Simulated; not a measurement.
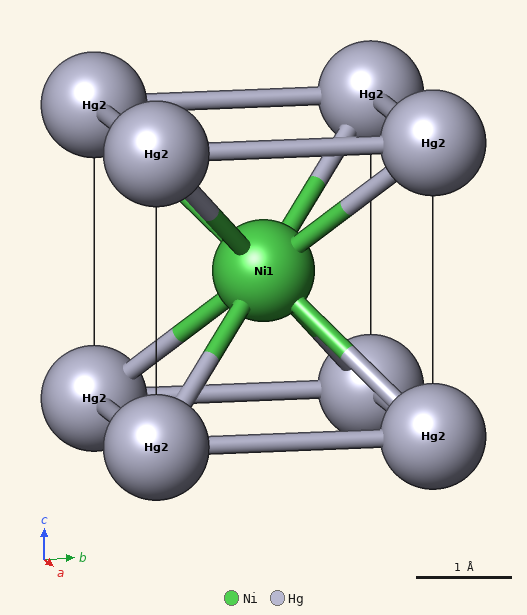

The starting point is crystalline NiHg (set up in P4/mmm). The picture is a ball-and-stick view of the cell of the calculation, seen slightly off an axis.

Method: DFT, PBE, PAW with the program's default frozen-core files, scalar-relativistic. Settings: plane-wave cutoff 420 eV; k-point mesh 11 × 11 × 11; occupations fermi dirac; smearing width 0.05 eV; collinear spin.

Now this is done to it. All lengths are scaled by −1.0 % (volume −3.0 %), the atoms keeping their fractional coordinates. No relaxation follows.

**What is the effect?**

The energy rises by 56.4 meV per atom. Pressure: 18.2 GPa before, 25.2 GPa after. The principal stresses (compression positive) are 24.6 GPa along c and 25.5 GPa across it. All forces vanish by symmetry. Among the bonded contacts that change: Ni–Ni 2.985 → 2.955 Å, Hg–Hg 2.985 → 2.955 Å, Hg–Ni 2.631 → 2.604 Å. The space group stays P4/mmm (No. 123).

Cost: of two timed runs behind this (inputs of 2 atoms), the shorter took 12 s of wall time and the longer 24 s, on one thread of Intel Xeon Platinum 8559C (Emerald Rapids). The hosts were shared with other jobs. The program was a development build.
